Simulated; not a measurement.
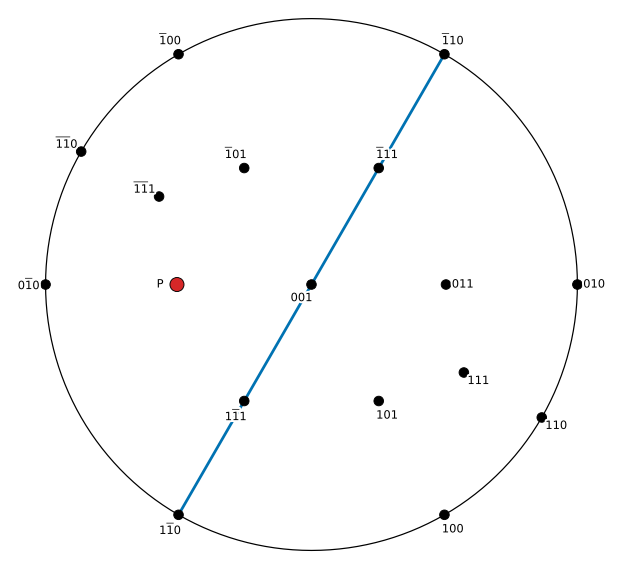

For Mo3Se4, the end point of a relaxation with DFT PBE, scalar-relativistic, plane waves, PAW: stereographic projection of plane normals (upper hemisphere) centred on (0 0 1). Symmetry computed with spglib at a tolerance of 0.002 Å; standard conventional cell.

a = 9.691 Å, b = 9.691 Å, c = 11.410 Å, α = 90.00°, β = 90.00°, γ = 120.00°.

> Index the pole marked P.

P is (0 −1 1), in four indices (0 −1 1 1), 53.7° from the centre.

> Which zone does the coloured great circle trace?

The zone [1 1 0]: its poles satisfy h + k = 0.

> What is the angle between the normals of (−1 0 0) and (0 0 1), and what are their d_hkl = 1/|g|?

90.0°; d = 8.393 Å and 11.410 Å.

Time and hardware: the PBE cell relaxation behind this (14 atoms in its input) took 3.8 min on 4 threads of Arm Neoverse V2, with a peak memory of 1.7 GiB. The host was shared with other jobs. The program was a development build.
